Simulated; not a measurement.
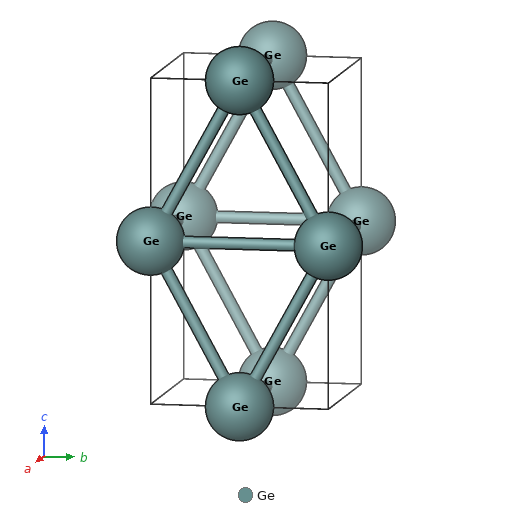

System: Ge, space group Cmmm (No. 65). The picture shows the cell.

Structure:
```xyz
2
Lattice="0.0000 0.0000 -2.6427 2.7652 0.0000 0.0000 0.0000 -5.0390 0.0000" Properties=species:S:1:pos:R:3 pbc="T T T"
Ge    1.3826    0.0000    0.0000
Ge    0.0000   -2.5195    0.0000
```

Displacement pattern for amplitude 1 (x, y, z for each atom, in the order of the cell):
```
atom     x     y      z
 Ge1  0.00  0.00   1.00
 Ge2  0.00  0.00  -1.00
```

Calculation: a normal mode of the cell frozen into a crystal at growing amplitude, by plane-wave density functional theory with PAW datasets, free energies less that of the undisturbed cell; scalar-relativistic. Level: PBEsol, no spin polarisation.

- wave cutoff: 420 eV
- k mesh: 22×22×12
- occupations: Gaussian
- smearing width: 0.15 eV
- k shift: (0, 0, 0) (mesh steps)
- start: relaxed

The points at mode amplitude −0.15, −0.05, 0.1 and 0.2 follow from computed ones by symmetry.

What does the calculation give for the energy change against mode amplitude? The mode amplitude takes the values −0.200, −0.150, −0.100, −0.050, 0.000, 0.025, 0.050, 0.075, 0.100, 0.125, 0.150, 0.175, 0.200 Å.

The energy rises on both sides of the starting structure, which is therefore a minimum along this path. The energy change is 33.1 meV/cell at mode amplitude −0.200 Å and 33.1 meV/cell at 0.200 Å; the lowest computed point is at mode amplitude 0.000 Å (0.0 meV/cell), in a single well. The harmonic force constant k (E = k x²/2 near the start) is 1.65 eV/Å². The phonon wavenumber is 55.6 cm⁻¹.

```json
{"mode amplitude, largest move (Å)": "-0.200", "energy change (meV/cell)": "33.1"}
{"mode amplitude, largest move (Å)": "-0.150", "energy change (meV/cell)": "18.6"}
{"mode amplitude, largest move (Å)": "-0.100", "energy change (meV/cell)": "8.2"}
{"mode amplitude, largest move (Å)": "-0.050", "energy change (meV/cell)": "2.1"}
{"mode amplitude, largest move (Å)": "0.000", "energy change (meV/cell)": "0.0"}
{"mode amplitude, largest move (Å)": "0.025", "energy change (meV/cell)": "0.5"}
{"mode amplitude, largest move (Å)": "0.050", "energy change (meV/cell)": "2.1"}
{"mode amplitude, largest move (Å)": "0.075", "energy change (meV/cell)": "4.6"}
{"mode amplitude, largest move (Å)": "0.100", "energy change (meV/cell)": "8.2"}
{"mode amplitude, largest move (Å)": "0.125", "energy change (meV/cell)": "12.9"}
{"mode amplitude, largest move (Å)": "0.150", "energy change (meV/cell)": "18.6"}
{"mode amplitude, largest move (Å)": "0.175", "energy change (meV/cell)": "25.3"}
{"mode amplitude, largest move (Å)": "0.200", "energy change (meV/cell)": "33.1"}
```

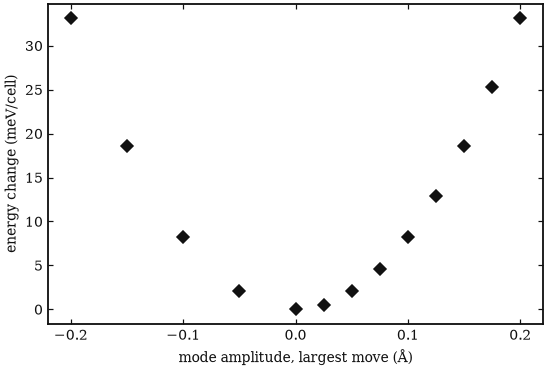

Cost: 9 of the runs behind this (PBEsol single point; inputs of 2 atoms) took 23 to 32 s of wall time each (median 24 s), on 2 threads of Arm Neoverse N1. Launch command: `dft run input.yaml --threads 2 --pin off --max-ram 5120MiB --backend cpu --events-out ev --progress --plain --runs-dir out`. The hosts were shared, and the program was a development build.
